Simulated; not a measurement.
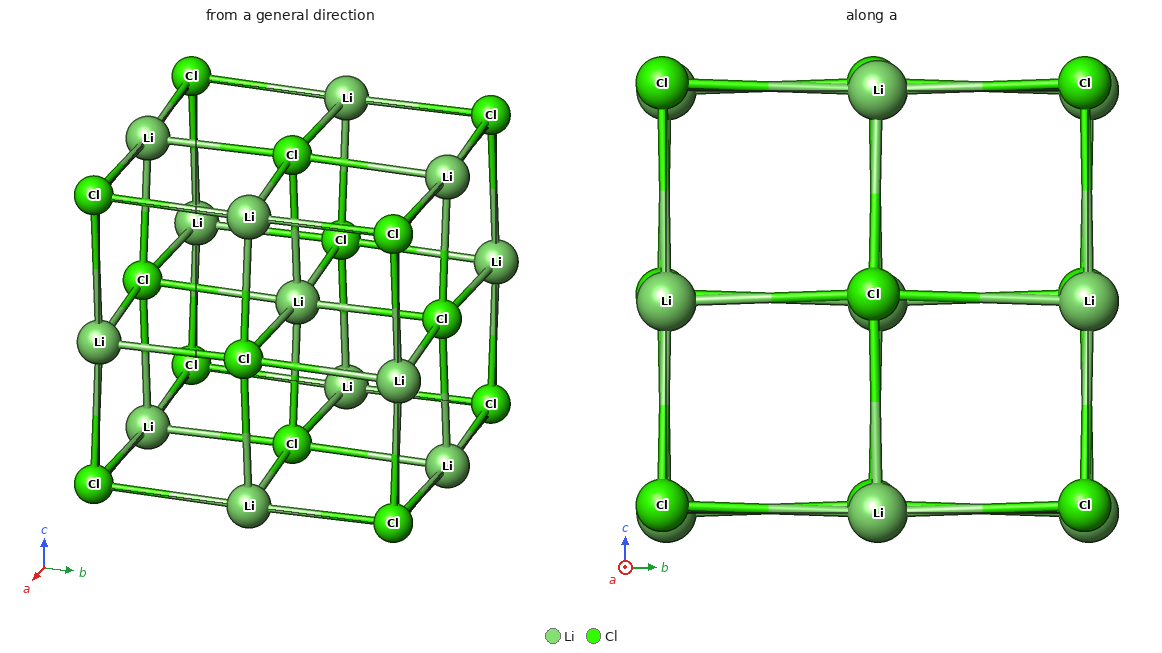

This ball-and-stick model is shown from a general direction and along the a axis. One drawn cell (a repeat of the simulation cell) is framed, with atoms on its boundary repeated.

Lattice parameters: a = 5.08 Å, b = 5.08 Å, c = 5.08 Å, α = 90.00°, β = 90.00°, γ = 90.00°.

Question: Work out the formula from the picture.

Answer: LiCl. The cell holds 4 Li, 4 Cl, counting shared atoms by their share.

Question: Describe the coordination of Li.

Answer: Each Li has six Cl in a distorted octahedral arrangement at about 2.4 to 2.7 Å.

Question: How far does the bonding extend?

Answer: The bonds build a three-dimensional framework.

Question: Name the symmetric structure of which this is a distorted version.

Answer: It is a distorted form of a face-centred cubic structure, space group Fm-3m (No. 225) within 0.45 Å: rock salt (NaCl type).

Its origin is a structure listed in the Materials Project. Earlier steps of the study may have refined or changed the cell and positions. It was set up as input for a calculation with the program.

Timing: the LDA+U single point behind this (2 atoms in its input) lasted 0.03 s of wall time on one thread (processor not recorded). The command was `dft run input.yaml --threads 1 --pin off --max-ram 1331MiB --backend cpu --events-out ev --progress --plain --runs-dir out`. The program was a development build.
